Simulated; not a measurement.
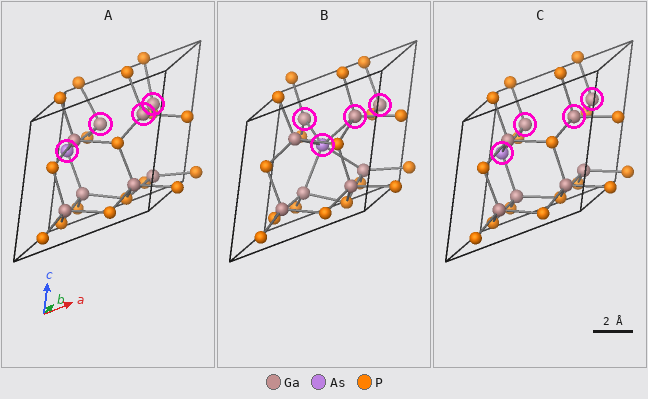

3 geometries from a converged minimum-energy path of a defect cell of composition Ga₈AsP₆ (15 atoms in the cell), shuffled. A ball-and-stick model of the reduced simulation cell (origin moved), seen slightly off an axis. The atoms that move most are ringed. Lengths and directions refer to the drawn axes. Bonds to atoms that aren't drawn are left out.

Method: DFT PBE, scalar-relativistic, plane waves, PAW. Run with plane-wave cutoff 420 eV; k-point mesh 2 × 2 × 2; Gaussian smearing 0.02 eV; 5 movable images; climbing image.

Question: Which frame is the top of the path?

Answer: B. In order along the path, whose images run from 0 to 6: B (image 2, +0.95 eV), C (image 5, −0.03 eV), A (image 6, −0.19 eV). The As atom travels furthest, 3.90 Å from end to end, along −a, on a path that bends up to 0.54 Å away from the straight line. At the highest image its nearest neighbour (Ga) is 2.40 Å away, against 2.43 Å at the start, and the surrounding atoms stand up to 0.66 Å off the mean of their end positions.

Limits of the set-up: the k-point mesh may be coarse for a cell with partly filled bands; the periodic images lie only 7.8 Å apart, so the values are limited by the cell's size.

A run of the PBE path search behind this (15 atoms in its input) took 9.1 min on 4 threads of Arm Neoverse V1, with a peak memory of 2 GiB. Launch command: `dft run input.yaml --threads 4 --pin off --max-ram 8192MiB --backend cpu --events-out ev --progress --plain --runs-dir out`. The host was shared, so the time is rough. The program was a development build.
